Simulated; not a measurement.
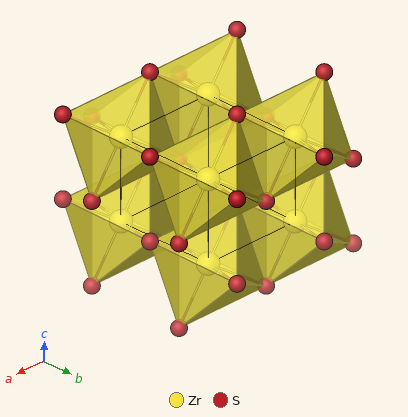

Crystal structure, polyhedral style, seen along [111]. The edges of the conventional unit cell are marked. Some atoms of the next cells are drawn as well.

Unit-cell dimensions: a = 3.592 Å, b = 3.592 Å, c = 5.609 Å, α = 90.00°, β = 90.00°, γ = 120.00°.

The composition is ZrS2.

**How many neighbours does S have, and of what kind?**

Three Zr in a trigonal pyramidal arrangement at about 2.5 Å.

**What are the neighbours of Zr?**

Each Zr has six S in an octahedral arrangement at about 2.5 Å. Not all metal-metal contacts are counted.

**How far does the bonding extend?**

The bonds build ZrS2 layers parallel to (001).

**Describe the polyhedral units and how they are joined.**

The polyhedra are ZrS6 octahedra; they share edges.

Origin of the cell: a structure as deposited in the Crystallography Open Database. The cell was then strained or its atoms displaced on purpose. A calculation with the program used it as input.

Timing: the PBEsol phonon run behind this took 2.7 min of wall time on one thread of Intel Xeon Platinum 8488C (Sapphire Rapids), with a peak memory of 1.3 GiB. The host was shared, and the program was a development build.
